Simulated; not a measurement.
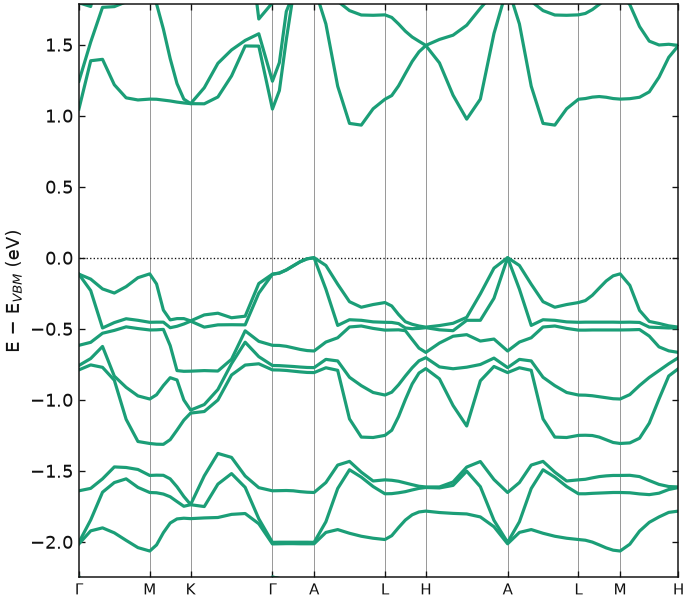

Band structure. Energies are counted from the top of the valence band. The path runs straight from each named point to the next. The path has few k points, so lines between them are rough.

Q: Which system does the plot belong to?
A. NiH$_{2}$O$_{2}$, space group P-3m1 (No. 164), 5 atoms in the cell; PBEsol+SOC
B. LiNiPO$_{4}$, space group P1, 14 atoms in the cell; PBE
C. BaGa$_{2}$H$_{2}$, space group P-3m1, 5 atoms in the cell, a structure borrowed from another compound; PBEsol

A: A. The bands leave a gap. The gap along this path is 0.93 eV and indirect, from the valence-band top at A to the conduction-band bottom between A and L; the smallest direct gap is 1.16 eV, at Γ. Points of the k mesh off the path narrow it to 0.78 eV. The direct gaps are 1.43 eV at L, 1.53 eV at K and 1.98 eV at H. A hexagonal (primitive) lattice: the path Γ–M–K–Γ–A–L–H–A–L–M–H runs through the special points of its Brillouin zone.

Level of theory: DFT with PBEsol, PAW plane waves, spin-orbit coupling, 7×7×4 k mesh, Fermi-Dirac smearing of 0.1 eV.

Gaps of Fe, Co and Ni magnets come out somewhat low on these PAW datasets. The run is magnetic, with a net spin moment of 2.0 μB a cell, so time reversal doesn't pair the spinor levels. The atoms aren't at rest in this cell (largest force 3.5 eV/Å), so the relaxed material can differ. The cell is at −15 GPa in this functional.

Cost: 3 timed runs behind this (inputs of 5 to 14 atoms) took 63 s to 2 min of wall time each, on 1 to 2 threads (processor not recorded). The program was a development build.
